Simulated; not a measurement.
**Run report: Ta8H, single-point calculation (part 2 of 2)**

The same run, continued: Ta8H (slab, 9 atoms in the cell); DFT PBE+D3(BJ), scalar-relativistic, plane waves, PAW, no spin polarisation; cutoff 420 eV, 6×6×1 k-mesh, Gaussian smearing of 0.1 eV. The structure derives from an entry of the Crystallography Open Database. It belongs to a series of runs on one base structure; here: H lifted by +2.00 A from its best place.

Geometry of the input (Å; fractional positions):
```
4.6456  0.0000  0.0000
-2.3228  4.0232  0.0000
0.0000  0.0000  25.6380
Ta 0.6667  0.3333  0.3315
Ta 0.3333  0.6667  0.3685
Ta 0.0000  0.0000  0.4055
Ta 0.6667  0.3333  0.4425
Ta 0.3333  0.6667  0.4763
Ta 0.0000  0.0000  0.5199
Ta 0.6667  0.3333  0.5523
Ta 0.3333  0.6667  0.5789
H  0.5000  1.1667  0.6967
```

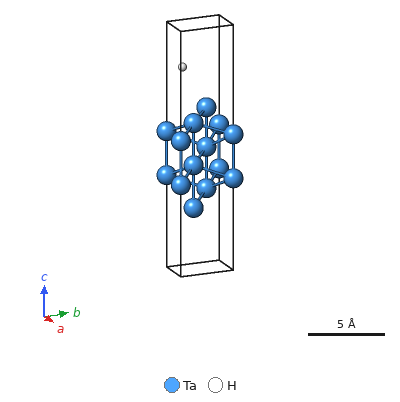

Fig. 1: The input geometry (ball-and-stick view of the cell of the calculation, with the vacuum cut short, seen slightly off an axis). An atom can appear more than once, as a periodic image.

## Output, continued
```
  k-point 0: bands = ["-65.5489", "-65.3196", "-65.0473", "-65.0228", "-64.7244", "-64.7164", "-64.6102", "-64.5188", "-32.2536", "-32.1685", "-32.0424", "-32.0414", "-31.9654", "-31.9613", "-31.7682", "-31.7667", "-31.7314", "-31.7309", "-31.7266", "-31.5312", "-31.4584", "-31.4188", "-31.4170", "-31.4043", "-31.0973", "-31.0963", "-30.9853", "-30.9769", "-30.9766", "-30.8435", "-30.7869", "-30.7851", "-5.0659", "-3.3894", "-1.2448", "-1.2439", "-1.2071", "-0.0419", "-0.0404", "0.3589", "0.6071", "0.7315", "0.7328", "0.8006", "1.0146", "1.0151", "1.3781", "1.3838", "1.5915", "1.7078", "1.7117", "2.1105", "2.1122", "2.3426", "2.6831", "2.6877", "3.0323", "3.2664", "4.6077", "4.6956", "4.6959", "4.9893", "5.0050"]
  k-point 1: bands = ["-65.5485", "-65.3181", "-65.0453", "-65.0215", "-64.7272", "-64.7180", "-64.6061", "-64.5243", "-32.2622", "-32.1869", "-32.0667", "-32.0468", "-32.0329", "-31.9864", "-31.7757", "-31.7687", "-31.7414", "-31.6816", "-31.6755", "-31.5165", "-31.4579", "-31.4215", "-31.3800", "-31.3062", "-31.1078", "-31.0852", "-31.0349", "-30.9774", "-30.9641", "-30.8552", "-30.8162", "-30.7833", "-4.6703", "-3.0991", "-1.2659", "-1.0474", "-1.0167", "-0.4922", "-0.0065", "0.1201", "0.1231", "0.4629", "0.6495", "0.8162", "1.0976", "1.2134", "1.3638", "1.4033", "1.7514", "1.9404", "1.9555", "2.2238", "2.2351", "2.4934", "2.7212", "2.9986", "3.2139", "3.4155", "4.4175", "4.5826", "4.5951", "4.6998", "4.8030"]
  k-point 2: bands = ["-65.5476", "-65.3151", "-65.0411", "-65.0185", "-64.7330", "-64.7212", "-64.5955", "-64.5378", "-32.2829", "-32.2248", "-32.1370", "-32.0962", "-32.0400", "-31.9571", "-31.8191", "-31.7970", "-31.7242", "-31.6704", "-31.6042", "-31.4626", "-31.4279", "-31.3951", "-31.3111", "-31.2154", "-31.1413", "-31.1146", "-31.0603", "-30.9916", "-30.9809", "-30.8860", "-30.8045", "-30.7801", "-3.5993", "-2.3717", "-1.3080", "-1.2726", "-0.8238", "-0.5836", "-0.3922", "-0.3465", "0.4327", "0.5413", "0.6960", "0.7282", "1.0476", "1.1611", "1.2960", "1.3422", "1.7453", "1.8620", "2.1521", "2.3128", "2.4833", "2.5842", "2.8665", "2.9372", "3.3053", "3.7636", "3.9803", "4.0781", "4.3976", "4.6292", "4.8546"]
  k-point 19: bands = ["-65.5471", "-65.3136", "-65.0390", "-65.0170", "-64.7359", "-64.7229", "-64.5876", "-64.5472", "-32.2953", "-32.2384", "-32.1713", "-32.1164", "-32.0335", "-31.9332", "-31.8065", "-31.7975", "-31.7176", "-31.6942", "-31.5780", "-31.4738", "-31.4108", "-31.4017", "-31.2783", "-31.2228", "-31.1309", "-31.0963", "-31.0465", "-31.0401", "-30.9844", "-30.8831", "-30.7900", "-30.7798", "-2.2458", "-2.1330", "-1.8901", "-1.6318", "-1.1264", "-0.4922", "-0.2572", "0.2001", "0.3309", "0.6948", "0.8641", "0.8981", "1.0568", "1.0750", "1.2957", "1.4094", "1.6085", "1.6580", "1.7338", "1.9150", "2.0048", "2.4750", "2.7415", "3.0938", "3.2298", "3.7320", "3.8540", "4.1865", "4.3309", "4.8847", "4.9395"]
```

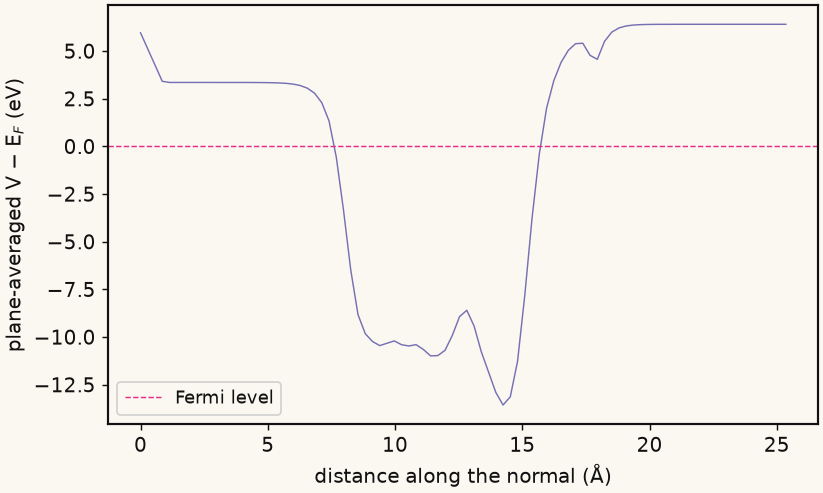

Fig. 2: Plane average of the electrostatic potential energy of an electron across the cell, from the Fermi level. The vacuum level lies 6.41 eV above the Fermi level on the upper side and 3.36 eV on the lower.

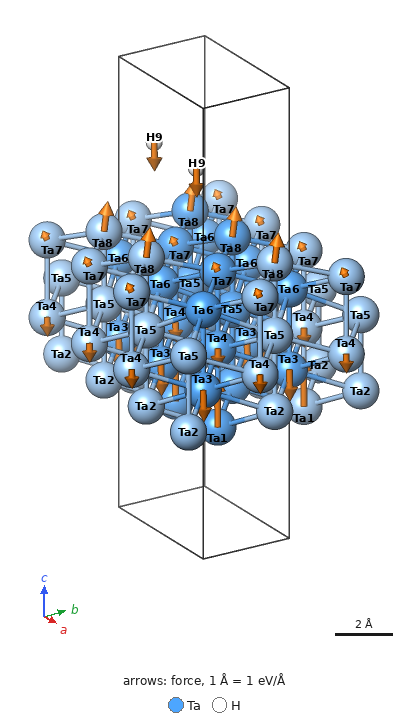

Fig. 3: Forces on the atoms as orange arrows (ball-and-stick view of the 2 × 1 repeat of the cell, with the vacuum cut short, seen slightly off an axis; neighbours outside the cell are drawn fainter; atoms are numbered from 1 in the order of the input); the smallest are left out. The largest act on Ta1 (1.82 eV/Å); Ta3 (1.16 eV/Å); Ta8 (1.12 eV/Å); H9 (1.06 eV/Å), among others. The geometry is not a stationary point of this energy.

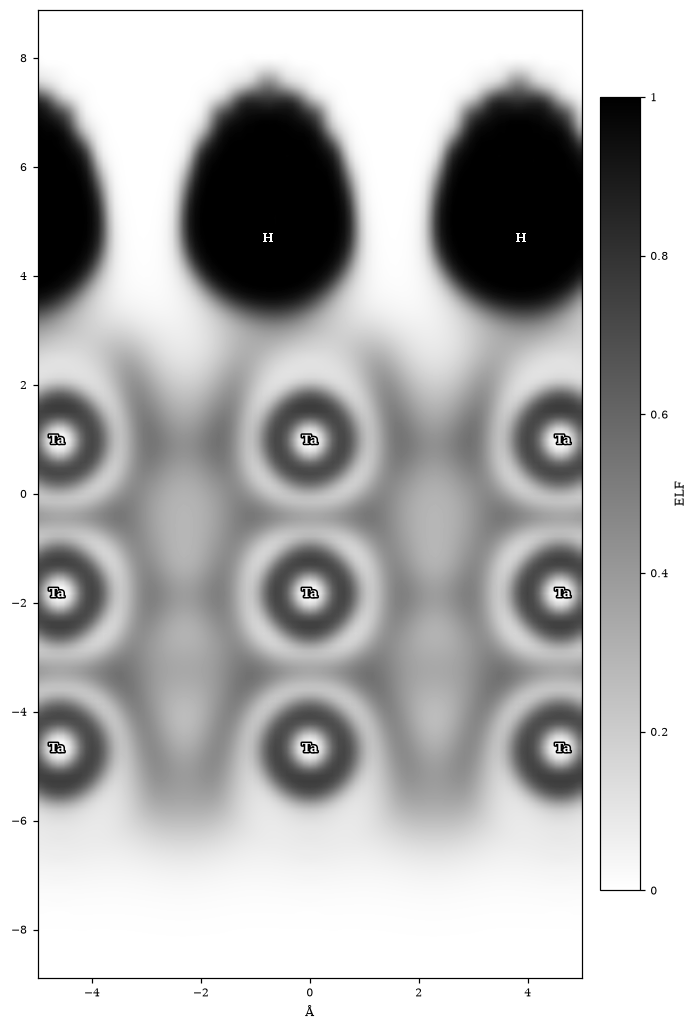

Fig. 4: ELF on the (11̄0) plane of the calculation cell, a cut from vacuum to vacuum. Ta–Ta (2.81 Å): the ELF is about 0.35 at the midpoint (no localised pair between them). The strong features right at Ta lie inside the PAW spheres (semicore, d or f shells) and say nothing about bonding. The plotted fields are those of the smooth pseudo-waves, so they aren't physical inside the PAW spheres.

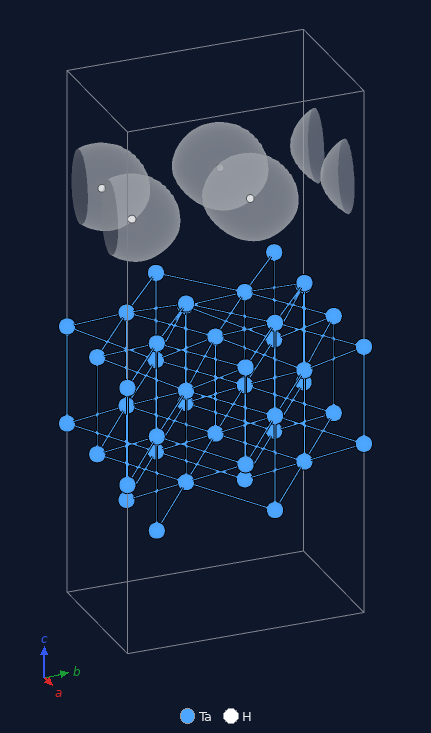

Fig. 5: Isosurface of the electron localisation function at 0.8 (grey), seen slightly off an axis. Only the valence region is drawn (cores and ρ < 0.01 e/Å³ removed). Sticks mark near contacts. Along the contacts the grid gives the following. Ta–Ta (2.63 Å): the ELF is about 0.35 at the midpoint; no localised pair between them.

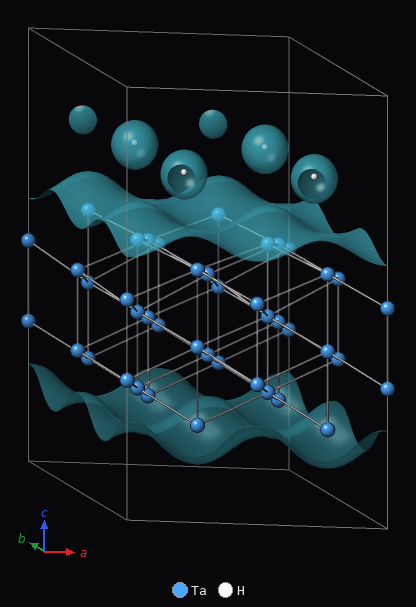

Fig. 6: Isosurface of the valence pseudo-density at 0.1 e/Å³ (cyan), seen slightly off an axis. Sticks mark near contacts. At this value the density is joined into sheets; it holds about 95 % of the electrons treated as valence (semicore included). It is pinched off along the Ta–H (3.65 Å) contacts. On the grid the lowest density along these lines, outside the cores, is 0.47 e/Å³ (Ta–Ta, 2.63 Å), 0.04 e/Å³ (Ta–H, 3.65 Å), 0.37 e/Å³ (Ta–Ta, 2.76 Å) and 0.34 e/Å³ (Ta–Ta, 2.81 Å).

## Key numbers

| quantity | value |
| --- | --- |
| outcome | converged |
| electrons treated | 105 |
| free energy | −79468.2949 eV |
| work function, top face | 6.41 eV |
| work function, bottom face | 3.36 eV |
| Fermi energy | 2.309 eV |
| gap on the k-point mesh | none (metallic) |
| work function (upper face) | 6.41 eV |
| largest force (length of the vector) | 1.815 eV/Å |
| hardware | 2 threads of Intel Xeon @ 2.50GHz (Skylake/Cascade Lake), 96 GiB of memory available, shared host |
| wall time | 42 s (CPU time 79 s) |
| peak memory | 0.95 GiB |

The program warns: the exchange-correlation potential is rough where the density is thin. Spin–orbit coupling is left out, which matters for Ta.
